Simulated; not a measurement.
The calculation's input:

```
crystal:
  lattice:
    - [11.6317505903, 0.0, 0.0]
    - [0.0, 4.1010987456, 0.0]
    - [-1.7056968848, 0.0, 4.7801345476]
  atoms:
    - { symbol: In, position: [0.3881706608, 0.5, 0.0478327535] }
    - { symbol: In, position: [0.1118293392, 0.0, 0.9521672465] }
    - { symbol: In, position: [0.8881706608, 0.0, 0.0478327535] }
    - { symbol: In, position: [0.6118293392, 0.5, 0.9521672465] }
    - { symbol: Se, position: [0.1618440364, 0.5, 0.6685497181] }
    - { symbol: Se, position: [0.3381559636, 0.0, 0.3314502819] }
    - { symbol: Se, position: [0.6618440364, 0.0, 0.6685497181] }
    - { symbol: Se, position: [0.8381559636, 0.5, 0.3314502819] }
basis:
  ecutwfc: 500
kpoints:
  mp_grid: { grid: [4, 8, 6] }
hamiltonian:
  xc: r2scan
scf:
  occupations: { method: gaussian, width: 0.02 }
output:
  forces: true
  stress: true
  eigenvalues: true
  write_density: true
  write_potential: true
  elf: true
  volumetric_format: npy
```

Launched as:

```sh
dft run input.yaml --threads 1 --pin off --max-ram 2560MiB --backend cpu --events-out ev --progress --plain --runs-dir out
```

Below, planes, directions and counts refer to the conventional cell (a = 11.63 Å, b = 4.10 Å, c = 5.08 Å, α = 90.00°, β = 109.64°, γ = 90.00°).

Space group C2/m.

The calculation used DFT r2SCAN, scalar-relativistic, plane waves, PAW.

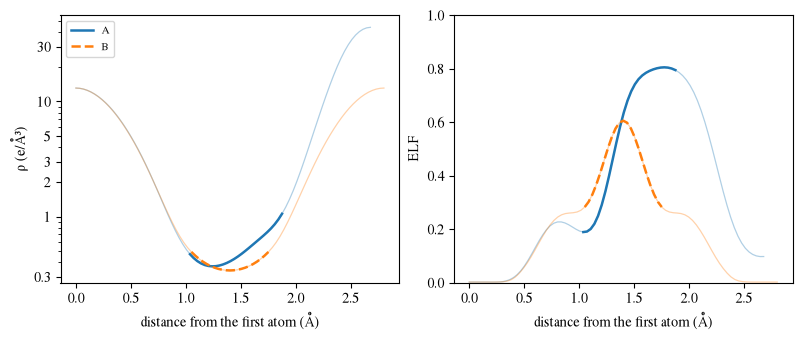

InSe. Valence electron density and electron localisation function along straight lines between neighbouring atoms. Thin, pale parts lie inside the atomic spheres.

Core electrons are frozen (PAW), and the valence fields are smoothed inside the atomic spheres.

**Which curve belongs to which contact (In–In and In–Se)? The first atom named is at distance zero.**

Curve A: In–Se (2.68 Å): the density is about 0.38 e/Å³ at the midpoint; the ELF is about 0.55 at the midpoint. Curve B: In–In (2.80 Å): ρ at the midpoint is about 0.34 e/Å³; the ELF peaks at about 0.60 between the atoms.

A run of the r2SCAN single point behind this (8 atoms in its input) needed 2.4 min on one thread of Intel Xeon Platinum 8259CL (Skylake/Cascade Lake), with a peak memory of 1.5 GiB. The host was shared with other jobs. The program was a development build.
